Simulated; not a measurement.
# ZrSiS (P4/nmm): phonon calculation by finite displacements from a Python script

How does ZrSiS (P4/nmm) vibrate, and is it dynamically stable? The task is a phonon calculation by finite displacements, for ZrSiS (P4/nmm).

Program: the Python package of the program. Level of theory: DFT PBEsol, plane waves, PAW. These are calculated values, not measurements.

## Step 1: The system

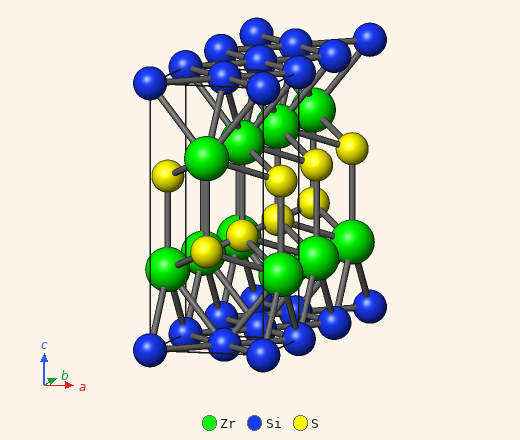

The starting structure, viewed slightly off an axis; zirconium green, silicon blue, sulfur yellow. 1×3×1 cells are drawn. Atoms on cell faces are repeated.

No structure file is read: the coordinates are typed or built in the script.

## Step 2: The script

File zrsis.py:

```python
"""Lattice dynamics of ZrSiS in a supercell."""

from pathlib import Path

import dft as az
import numpy as np

vectors = np.array([
    [3.544, 0.0, 0.0],
    [0.0, 3.544, 0.0],
    [0.0, 0.0, 8.055],
])
system = (
    az.Lattice.of(vectors)
    .atom("Zr", (0.0, 0.5, 0.2725))
    .atom("Zr", (0.5, 0.0, 0.7275))
    .atom("Si", (0.0, 0.0, 0.0))
    .atom("Si", (0.5, 0.5, 0.0))
    .atom("S", (0.0, 0.5, 0.622))
    .atom("S", (0.5, 0.0, 0.378))
)

# the cell itself: zone-centre modes alone
calculation = system.calculation()
calculation = calculation.functional("pbesol")
calculation = calculation.occupations(az.OccupationsMethod.FERMI_DIRAC, width=0.15)
calculation = calculation.scf(tolerance=1e-09)
calculation = calculation.kpoints(9, 9, 4)
calculation = calculation.phonons("fd", supercell=1)
result = calculation.run(runs_dir="out")
folder = Path(result.output_folder) / "results"
ph = result.phonons

print("modes at Gamma (1/cm):", np.round(ph.gamma_omega_inv_cm, 1) + 0.0)
print(f"{ph.n_members} displaced supercells, sum-rule residual {ph.asr_residual_pre_ev_ang2:.1e} eV/A^2")
optical = np.sort(ph.gamma_omega_inv_cm)
print("imaginary modes at Gamma:", int((optical < -10).sum()), "- highest mode", round(float(optical[-1]), 1), "1/cm")
```

## Step 3: What the engine is handed

The package turns the script's settings into the engine's input:

```yaml
crystal:
  lattice:
    - [3.544, 0.0, 0.0]
    - [0.0, 3.544, 0.0]
    - [0.0, 0.0, 8.055]
  atoms:
    - { symbol: Zr, position: [0.0, 0.5, 0.2725] }
    - { symbol: Zr, position: [0.5, 0.0, 0.7275] }
    - { symbol: Si, position: [0.0, 0.0, 0.0] }
    - { symbol: Si, position: [0.5, 0.5, 0.0] }
    - { symbol: S, position: [0.0, 0.5, 0.622] }
    - { symbol: S, position: [0.5, 0.0, 0.378] }
kpoints:
  mp_grid:
    grid: [9, 9, 4]
hamiltonian:
  xc: pbesol
scf:
  convergence:
    dr2_threshold: 1.0e-09
  occupations:
    method: fermi_dirac
    width: 0.15
phonons:
  method: fd
  supercell: [1, 1, 1]
```

## Step 4: The run

Command:

```
$ python zrsis.py
```

Standard output:

```text
DeckWarning: basis.ecutwfc = 420 eV, auto-derived from the records' recommended cutoffs: set by Zr (normal level)
modes at Gamma (1/cm): [  0.    0.    0.  130.6 130.6 189.7 189.7 198.  269.6 280.5 280.5 284.3
 292.4 315.2 315.2 328.5 347.1 347.1]
7 displaced supercells, sum-rule residual 8.0e-04 eV/A^2
imaginary modes at Gamma: 0 - highest mode 347.1 1/cm
```

(Warnings from the package without file and line.)

Wall time 1.9 min (1 thread of Arm Neoverse V2, shared host); peak memory 0.75 GiB.

## Step 5: What the engine kept of the run

The report of the run holds:

```tsv
item	value
SCF cycles in all	53
k-points solved	45
plane waves	1959
bands	31
valence electrons	44
free energy (eV)	-11278.12169
Fermi level (eV)	12.746
lowest empty less highest filled level on the mesh, by band count (eV)	-0.149
```

## Step 6: The modes

Frequencies in cm⁻¹ (negative: imaginary):

| q | frequencies |
| --- | --- |
| 0.000 0.000 0.000 | 0 0 0 131 131 190 190 198 270 280 280 284 292 315 315 329 347 347 |

## Step 7: Outcome

| quantity | value |
| --- | --- |
| free energy | -11278.1217 eV (-1879.6869 eV/atom) |
| gap on the mesh | none |
| largest force | 0.209 eV/Å |
| highest frequency | 347 cm⁻¹ |
| imaginary modes at these points | none |

No mode at these points is imaginary. Only Γ is listed, so instabilities elsewhere in the zone are not shown. The highest lies at 347 cm⁻¹ (10.4 THz). Filled and empty levels meet on the mesh: no gap at this level. Forces reach 0.21 eV/Å, so the atoms aren't at rest. The run is spin-unpolarised. The cell isn't relaxed first, so the values belong to this volume. The structure is taken as given and the supercell is small; imaginary modes can come from an unrelaxed or unstable start. Phonons of metals also depend on mesh and smearing.
